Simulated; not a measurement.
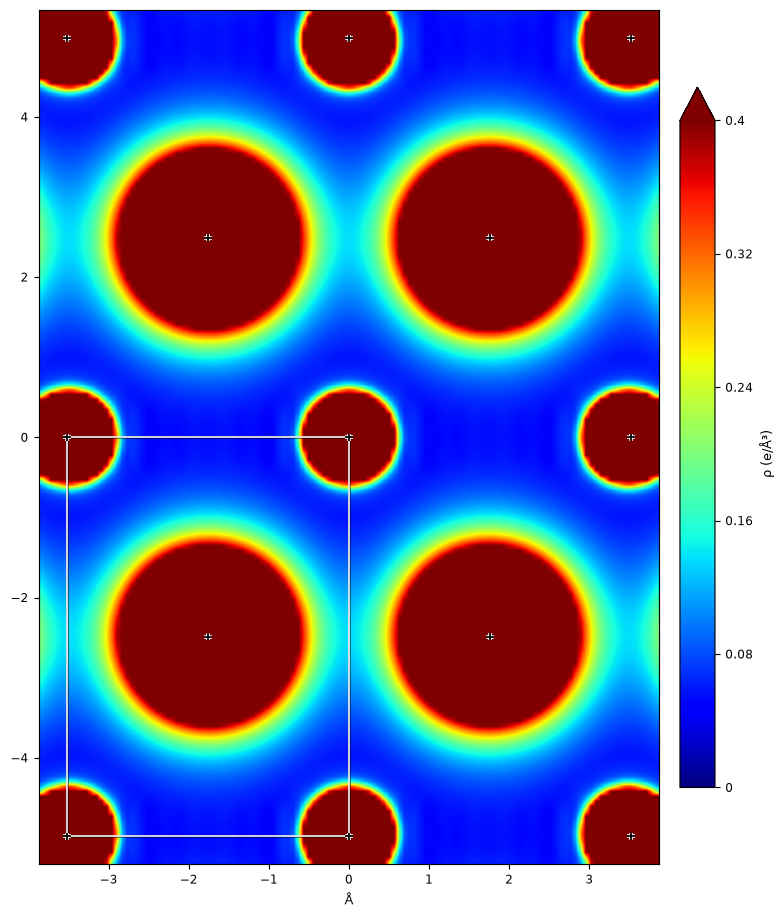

The valence pseudo-density on a plane through atoms (crosses mark nuclei in the plane).

The calculation used DFT r2SCAN, scalar-relativistic, plane waves, PAW.

Candidates:
A. LiPb, a = 3.52 Å, b = 3.52 Å, c = 3.52 Å, α = 90.00°, β = 90.00°, γ = 90.00°. Space group Pm-3m; computed without spin polarisation.
B. NaWO3, a = 4.16 Å, b = 4.16 Å, c = 4.16 Å, α = 90.00°, β = 90.00°, γ = 90.00°. Space group Pm-3m; changed on purpose from its base cell (strain +0.080 along x and y, +0.080 along z, atoms carried along); computed pressure about −30 GPa in this cell; computed without spin polarisation.

Question: Which candidate gave the map?

Answer: Candidate A: LiPb on the (101) plane of the conventional cell, which holds Li and Pb. Li–Pb (3.05 Å): ρ is about 0.14 e/Å³ halfway.

Time and hardware: of two timed runs behind this (r2SCAN single point; inputs of 2 to 5 atoms), the shorter took 18 s of wall time and the longer 23 s, on one thread of Arm Neoverse V1. The hosts were shared, so the times are rough. The program was a development build.
